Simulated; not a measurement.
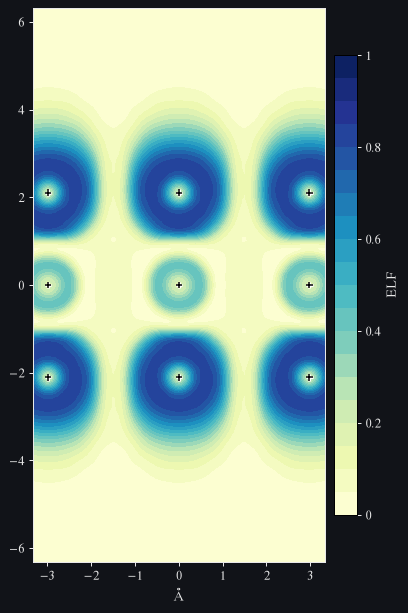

The ELF on a plane through atoms (crosses mark nuclei in the plane).

Theory: DFT PBEsol, scalar-relativistic, plane waves, PAW.

Candidates:
A. MgO (slab), a = 2.98 Å, b = 2.98 Å, c = 19.21 Å, α = 90.00°, β = 90.00°, γ = 90.00°. Not relaxed (largest force component 0.4 eV/Å).
B. NbN, a = 4.38 Å, b = 4.38 Å, c = 4.38 Å, α = 90.00°, β = 90.00°, γ = 90.00°. Space group Fm-3m.
C. BPd₃, a = 5.45 Å, b = 7.55 Å, c = 4.83 Å, α = 90.00°, β = 90.00°, γ = 90.00°. Space group Pnma.

### Which system is this?

Candidate A: MgO on the (100) plane of the calculation cell, a cut from vacuum to vacuum, which holds O and Mg. Mg–O (2.11 Å): the ELF peaks at about 0.85 in the valence shell of O, 0.7 Å from its nucleus, and is about 0.35 at the midpoint: a largely ionic contact.

Time and hardware: 3 timed runs behind this (inputs of 2 to 16 atoms) needed 14 s to 5.9 min of wall time each, on 1 to 4 threads of AMD EPYC (Zen 3) or Arm Neoverse V1. The hosts were shared, and the program was a development build.
